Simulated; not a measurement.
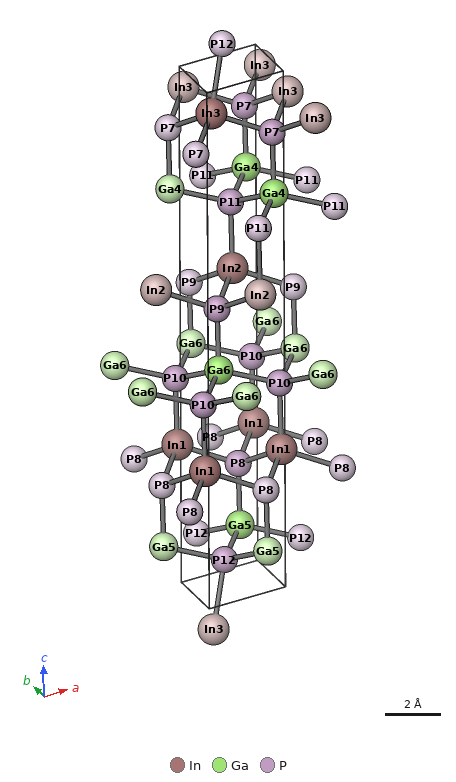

Fig. 1: The input geometry of run A (ball-and-stick view of the cell of the calculation, set on other vectors, seen slightly off an axis; neighbours outside the cell are drawn fainter; atoms are numbered from 1 in the order of the input). An atom can appear more than once, as a periodic image. Near neighbours in the periodic cell (some may lie outside the picture): In has 4 P at 2.47 to 2.61 Å; Ga has 4 P at 2.33 to 2.40 Å; P has 1 Ga at 2.33 Å and 3 In at 2.47 Å; P has 3 Ga at 2.40 Å and 1 In at 2.52 to 2.61 Å.

# Two runs on InGaP2

System: InGaP2 (P1, 12 atoms in the cell).
Method of run A: DFT, LDA, plane waves, PAW, PAW set soft_1, no spin polarisation.

The structure derives from a Materials Project entry. Text and figures count atoms from 1; the logs count them from 0 in places.

**The input, run A**
```yaml
crystal:
  lattice:
    - [-1.9820002553, -3.4329251428, 0.0]
    - [1.9820002553, -3.4329251428, 0.0]
    - [0.3303333759, -0.5721541905, 19.5171696564]
  atoms:
    - { symbol: In, position: [1.0, 0.955206668, 0.2687599921] }
    - { symbol: In, position: [0.3333333333, 0.2329844458, 0.6020933255] }
    - { symbol: In, position: [0.6666666667, 0.5107622235, 0.9354266588] }
    - { symbol: Ga, position: [0.0, -0.1280047857, 0.7680287142] }
    - { symbol: Ga, position: [0.3333333333, 0.3164396587, 0.1013620475] }
    - { symbol: Ga, position: [0.6666666667, 0.5942174365, 0.4346953808] }
    - { symbol: P, position: [1.0, 0.8521141066, 0.8873153604] }
    - { symbol: P, position: [0.3333333333, 0.296558551, 0.2206486937] }
    - { symbol: P, position: [0.6666666667, 0.5743363288, 0.5539820271] }
    - { symbol: P, position: [1.0, 0.9336841778, 0.3978949333] }
    - { symbol: P, position: [0.3333333333, 0.2114619556, 0.7312282666] }
    - { symbol: P, position: [0.6666666667, 0.6559064, 0.0645616] }
basis:
  ecutwfc: 420
kpoints:
  mp_grid: { grid: [8, 8, 2], shift: [0.5, 0.5, 0.5] }
hamiltonian:
  xc: lda
  pseudopotentials: { kind: paw, paw: { folder: soft_1 } }
scf:
  occupations: { method: gaussian, width: 0.05 }
output:
  forces: true
  eigenvalues: true
  stress: true
```

Command:
```bash
dft run input.yaml --threads 2 --pin off --max-ram 4096MiB --backend cpu --events-out ev --progress --plain --runs-dir out
```

Hardware: 2 threads of Arm Neoverse N1, 98 GiB of memory available, shared host.

**Output, shortened to warnings, some set-up lines, iterations and results (run A)**
```
Warning: [file] the record states the generating functional pbe (its physics header spells it `PBE`), which answers neither for hamiltonian.xc's functional nor for the lda family's — results may be inconsistent (PPs are generated against a specific XC)
Warning: [file] the record states the generating functional pbe (its physics header spells it `PBE`), which answers neither for hamiltonian.xc's functional nor for the lda family's — results may be inconsistent (PPs are generated against a specific XC)
Warning: [file] the record states the generating functional pbe (its physics header spells it `PBE`), which answers neither for hamiltonian.xc's functional nor for the lda family's — results may be inconsistent (PPs are generated against a specific XC)
Basis set: ecut = 420 eV, 5241 PW (Γ)
Symmetry: 1 space group operations
k-points: 64 of 128 (time reversal used)
Initial density: superposition of atomic densities (chi_scale 0.1, normalization cell, long waves kept (reshape's long-wave potential 0.02 eV rms))
[...]
SCF iter   1: F=—  HF=-31852.928932 eV  |F-HF|=—  |Δ(HF+E_count)|=         —  Δρ=3.86e-2  dr2=4.54e0  ethr=3.10e-3  ⟨swp⟩=9.2  Hψ=19765  notcnv=0  defer=13
SCF iter   2: F=—  HF=-31851.804842 eV  |F-HF|=—  |Δ(HF+E_count)|=    1.12e0  Δρ=2.09e-2  dr2=1.03e0  ethr=3.10e-3  ⟨swp⟩=2.5  Hψ=6350  notcnv=0  defer=309
SCF iter   3: F=—  HF=-31851.578079 eV  |F-HF|=—  |Δ(HF+E_count)|=   2.27e-1  Δρ=4.57e-3  dr2=6.76e-2  ethr=9.50e-4  ⟨swp⟩=3.0  Hψ=7651  notcnv=0  defer=309
SCF iter   4: F=—  HF=-31851.550904 eV  |F-HF|=—  |Δ(HF+E_count)|=   2.72e-2  Δρ=2.31e-3  dr2=1.50e-2  ethr=6.26e-5  ⟨swp⟩=2.3  Hψ=7866  notcnv=0  defer=309
SCF iter   5: F=—  HF=-31851.543545 eV  |F-HF|=—  |Δ(HF+E_count)|=   7.36e-3  Δρ=8.03e-4  dr2=1.78e-3  ethr=1.39e-5  ⟨swp⟩=2.0  Hψ=7722  notcnv=0  defer=117
SCF iter   6: F=—  HF=-31851.544107 eV  |F-HF|=—  |Δ(HF+E_count)|=   5.63e-4  Δρ=2.50e-4  dr2=1.30e-4  ethr=1.65e-6  ⟨swp⟩=3.0  Hψ=7618  notcnv=0  defer=117
SCF iter   7: F=—  HF=-31851.544125 eV  |F-HF|=—  |Δ(HF+E_count)|=   1.82e-5  Δρ=3.47e-5  dr2=8.66e-6  ethr=1.21e-7  ⟨swp⟩=2.0  Hψ=6411  notcnv=0  defer=117
SCF iter   8: F=—  HF=-31851.544179 eV  |F-HF|=—  |Δ(HF+E_count)|=   5.39e-5  Δρ=1.69e-5  dr2=4.63e-6  ethr=8.02e-9  ⟨swp⟩=2.2  Hψ=7505  notcnv=0  defer=117
SCF iter   9: F=—  HF=-31851.544179 eV  |F-HF|=—  |Δ(HF+E_count)|=   4.09e-7  Δρ=6.09e-6  dr2=1.58e-7  ethr=4.29e-9  ⟨swp⟩=2.0  Hψ=6794  notcnv=0  defer=117
SCF iter  10: F=-31851.544179 eV  HF=-31851.544179 eV  |F-HF|=3.42e-8  |Δ(HF+E_count)|=   4.75e-8  Δρ=2.52e-6  dr2=3.79e-8  ethr=9.26e-11  ⟨swp⟩=13.3  Hψ=18650  notcnv=0
SCF 1 converged in 10 iterations: F = -31851.544179 eV  dr2 = 3.79e-8
SCF converged after 10 iterations
Free energy (F): -31851.544179 eV
Harris-Foulkes:  -31851.544179 eV  (|F-HF|=3.42e-8)
Internal energy: -31851.544179 eV  (E = F + TS)
E sigma→0 (E₀):  -31851.544179 eV
Fermi energy:    7.743671 eV
--- Per-component energies (eV) ---
  E_band       = -334.474700
  E_kinetic    = 1413.027403
  E_local      = -8993.713856  (includes V_loc(G=0)·N_el)
  E_nonlocal   = 919.405177
  E_hartree    = 4628.414425
  E_xc         = -1049.492626
  E_vxc        = -810.082553  (∫ρ·V_xc dr)
  E_paw        = -21132.797048  (= ΣΔE_a)
  E_vpaw       = -2119.938853  (= ΣTr[D̂ρ^β])
  E_aug_tail   = -0.000454  (compensation charges beyond the density's cutoff)
  E_ewald      = -7643.130357
  E_core_change = 6.743158  (= ΣΔE_core)
  E_smearing   = -0.000000  (= −TS)
  E_closure    = -0.000000  (closes the sum)
  Σ components = -31851.544179   (vs F -31851.544179, Δ=0.00e0)
--- Forces (eV/Å), atoms counted from 1 ---
  atom   1  In     0.01518480    -0.02402594    -0.01338661
  atom   2  In     0.00419096    -0.00934207    -0.01286746
  atom   3  In     0.16597657    -0.28055734     0.34036086
  atom   4  Ga     0.01636616    -0.05783101    -0.02437723
  atom   5  Ga     0.10079462    -0.07169674     0.01745125
  atom   6  Ga     0.00309594    -0.00408856    -0.01470248
  atom   7  P      0.01236509    -0.05169535     0.00145788
  atom   8  P     -0.05362562     0.08617727     0.02745760
  atom   9  P     -0.00125776     0.00106624     0.01519917
  atom  10  P     -0.00789898     0.01123753     0.01283636
  atom  11  P      0.00808120    -0.01528189     0.00665456
  atom  12  P     -0.26327396     0.41603898    -0.35610666
  max |Σ_I F_I| component: 2.28e-5 eV/Å
--- Stress (GPa, compression-positive) ---
       -0.156843       0.176841      -0.447136
        0.176841      -0.054816       0.999695
       -0.447136       0.999695      -0.366130
  P = ⅓ Tr σ = -0.1926 GPa (-1.926 kbar)
```

Run B used a changed input.

**The two runs side by side**

```csv
quantity,run A,run B
outcome,converged,converged
free energy per atom (eV),−2654.2953,−2654.2944
gap on the mesh (eV),1.13,0.64
pressure (GPa),−0.19,−0.20
largest force (eV/Å),0.608,0.608
SCF iterations,10,10
irreducible k-points,64,68
plane waves at Γ,5241,5241
wall time (shared host),1.8 min,2.2 min
```

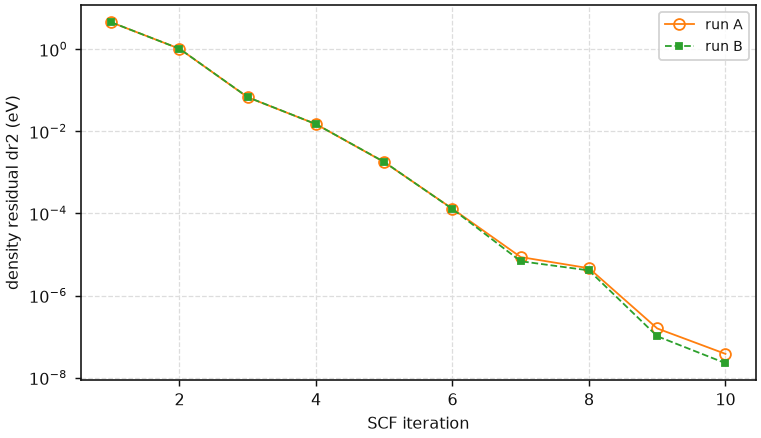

Fig. 2: Convergence of the two runs: density residual dr2 against the SCF iteration. Run A takes 10 iterations in all, and run B takes 10.

Which change of the input explains these differences?

The change (lines with − go, lines with + come):
```diff
-  mp_grid: { grid: [8, 8, 2], shift: [0.5, 0.5, 0.5] }
+  mp_grid: { grid: [8, 8, 2] }
```

The free energy of run B is 0.9 meV per atom higher, which measures how much it depends on this numerical setting. The gap on the mesh goes from 1.13 to 0.64 eV. The number of SCF iterations is the same. The irreducible k-points go from 64 to 68.

**Output, shortened to warnings, some set-up lines, iterations and results (run B)**
```
Warning: [file] the record states the generating functional pbe (its physics header spells it `PBE`), which answers neither for hamiltonian.xc's functional nor for the lda family's — results may be inconsistent (PPs are generated against a specific XC)
Warning: [file] the record states the generating functional pbe (its physics header spells it `PBE`), which answers neither for hamiltonian.xc's functional nor for the lda family's — results may be inconsistent (PPs are generated against a specific XC)
Warning: [file] the record states the generating functional pbe (its physics header spells it `PBE`), which answers neither for hamiltonian.xc's functional nor for the lda family's — results may be inconsistent (PPs are generated against a specific XC)
Basis set: ecut = 420 eV, 5241 PW (Γ)
Symmetry: 1 space group operations
k-points: 68 of 128 (time reversal used)
Initial density: superposition of atomic densities (chi_scale 0.1, normalization cell, long waves kept (reshape's long-wave potential 0.02 eV rms))
[...]
SCF iter   1: F=—  HF=-31852.922144 eV  |F-HF|=—  |Δ(HF+E_count)|=         —  Δρ=3.86e-2  dr2=4.55e0  ethr=3.10e-3  ⟨swp⟩=9.1  Hψ=20919  notcnv=0  defer=6
SCF iter   2: F=—  HF=-31851.794898 eV  |F-HF|=—  |Δ(HF+E_count)|=    1.13e0  Δρ=2.10e-2  dr2=1.03e0  ethr=3.10e-3  ⟨swp⟩=2.6  Hψ=6777  notcnv=0  defer=316
SCF iter   3: F=—  HF=-31851.567540 eV  |F-HF|=—  |Δ(HF+E_count)|=   2.27e-1  Δρ=4.59e-3  dr2=6.81e-2  ethr=9.52e-4  ⟨swp⟩=2.9  Hψ=8176  notcnv=0  defer=316
SCF iter   4: F=—  HF=-31851.539887 eV  |F-HF|=—  |Δ(HF+E_count)|=   2.77e-2  Δρ=2.31e-3  dr2=1.50e-2  ethr=6.31e-5  ⟨swp⟩=2.4  Hψ=8405  notcnv=0  defer=316
SCF iter   5: F=—  HF=-31851.532582 eV  |F-HF|=—  |Δ(HF+E_count)|=   7.31e-3  Δρ=8.08e-4  dr2=1.80e-3  ethr=1.39e-5  ⟨swp⟩=2.0  Hψ=8236  notcnv=0  defer=112
SCF iter   6: F=—  HF=-31851.533149 eV  |F-HF|=—  |Δ(HF+E_count)|=   5.67e-4  Δρ=2.49e-4  dr2=1.28e-4  ethr=1.66e-6  ⟨swp⟩=3.0  Hψ=8196  notcnv=0  defer=112
SCF iter   7: F=—  HF=-31851.533170 eV  |F-HF|=—  |Δ(HF+E_count)|=   2.11e-5  Δρ=3.42e-5  dr2=6.85e-6  ethr=1.19e-7  ⟨swp⟩=2.0  Hψ=6824  notcnv=0  defer=112
SCF iter   8: F=—  HF=-31851.533222 eV  |F-HF|=—  |Δ(HF+E_count)|=   5.19e-5  Δρ=1.67e-5  dr2=4.10e-6  ethr=6.34e-9  ⟨swp⟩=2.3  Hψ=7987  notcnv=0  defer=112
SCF iter   9: F=—  HF=-31851.533222 eV  |F-HF|=—  |Δ(HF+E_count)|=   4.46e-7  Δρ=6.33e-6  dr2=1.02e-7  ethr=9.26e-11  ⟨swp⟩=12.2  Hψ=22593  notcnv=0
SCF iter  10: F=-31851.533222 eV  HF=-31851.533222 eV  |F-HF|=1.97e-8  |Δ(HF+E_count)|=   7.17e-8  Δρ=2.45e-6  dr2=2.25e-8  ethr=9.26e-11  ⟨swp⟩=5.0  Hψ=16327  notcnv=0
SCF 1 converged in 10 iterations: F = -31851.533222 eV  dr2 = 2.25e-8
SCF converged after 10 iterations
Free energy (F): -31851.533222 eV
Harris-Foulkes:  -31851.533222 eV  (|F-HF|=1.97e-8)
Internal energy: -31851.533222 eV  (E = F + TS)
E sigma→0 (E₀):  -31851.533222 eV
Fermi energy:    7.578264 eV
--- Per-component energies (eV) ---
  E_band       = -334.457407
  E_kinetic    = 1413.082328
  E_local      = -8993.780361  (includes V_loc(G=0)·N_el)
  E_nonlocal   = 919.430252
  E_hartree    = 4628.488797
  E_xc         = -1049.480220
  E_vxc        = -810.071243  (∫ρ·V_xc dr)
  E_paw        = -21132.886363  (= ΣΔE_a)
  E_vpaw       = -2120.094038  (= ΣTr[D̂ρ^β])
  E_aug_tail   = -0.000454  (compensation charges beyond the density's cutoff)
  E_ewald      = -7643.130357
  E_core_change = 6.743158  (= ΣΔE_core)
  E_smearing   = -0.000000  (= −TS)
  E_closure    = -0.000000  (closes the sum)
  Σ components = -31851.533222   (vs F -31851.533222, Δ=0.00e0)
--- Forces (eV/Å), atoms counted from 1 ---
  atom   1  In     0.01524524    -0.02433491    -0.01505321
  atom   2  In     0.00421518    -0.00960596    -0.01470103
  atom   3  In     0.16611160    -0.28054597     0.34214373
  atom   4  Ga     0.01637012    -0.05943231    -0.02584871
  atom   5  Ga     0.10109305    -0.07399859     0.01568302
  atom   6  Ga     0.00312042    -0.00553597    -0.01554874
  atom   7  P      0.01256128    -0.04933473     0.00230938
  atom   8  P     -0.05375237     0.08742735     0.02859374
  atom   9  P     -0.00127388     0.00140260     0.01632269
  atom  10  P     -0.00796321     0.01261268     0.01413897
  atom  11  P      0.00831760    -0.01509085     0.00831976
  atom  12  P     -0.26404613     0.41643762    -0.35638129
  max |Σ_I F_I| component: 2.17e-5 eV/Å
--- Stress (GPa, compression-positive) ---
       -0.174436       0.177513      -0.449285
        0.177513      -0.035484       0.993343
       -0.449285       0.993343      -0.401402
  P = ⅓ Tr σ = -0.2038 GPa (-2.038 kbar)
```

For both runs: Warnings: the PAW datasets were made with another functional.
